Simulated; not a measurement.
SnTe₂Pb (space group P4/mmm, No. 123): the geometry relaxed at fixed volume with DFT PBE, scalar-relativistic, plane waves, PAW.

```
Sn Te Pb
1.0
     4.54673    0.00000    0.00000
     0.00000    4.54673    0.00000
     0.00000    0.00000    6.42772
Sn Te Pb
1 2 1
Direct
  0.50000 0.50000 0.50000
  0.00000 0.00000 0.50000
  0.50000 0.50000 0.00000
  0.00000 0.00000 0.00000
```

Bonds are taken as Pb–Te below 3.6 Å and Sn–Te below 3.6 Å; no other contact counts. The graph is simplified in the usual way: terminal and isolated atoms are pruned, two-connected atoms become edges.

What net does this leave?

The result is a uninodal 6-connected, three-periodic net: Sn, Te and Pb are 6-connected nodes. It is the pcu net, known from NaCl, ReO3 and the B-X framework of perovskite. It is a single net, without interpenetration.

| node | links | point symbol | coordination sequence |
| --- | --- | --- | --- |
| Sn, Te and Pb | 6 | 4^12.6^3 | 6 18 38 66 102 146 198 258 326 402 |

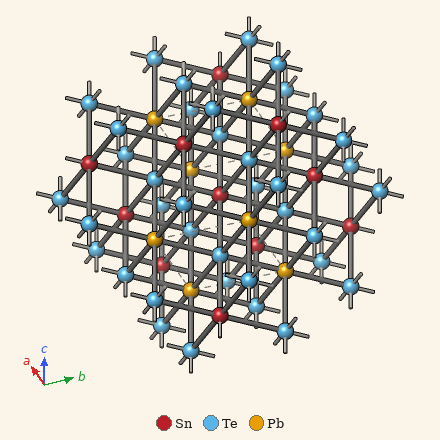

Nodes are coloured by element. Edges to nodes outside the piece are drawn as stubs.

Cost: the PBE fixed-volume relaxation behind this (4 atoms in its input) took 32 s of wall time on one thread of Intel Xeon Platinum 8488C (Sapphire Rapids). The command was `dft run input.yaml --threads 1 --pin off --max-ram 2560MiB --backend cpu --events-out ev --progress --plain --runs-dir out`. The host was shared with other jobs. The program was a development build.
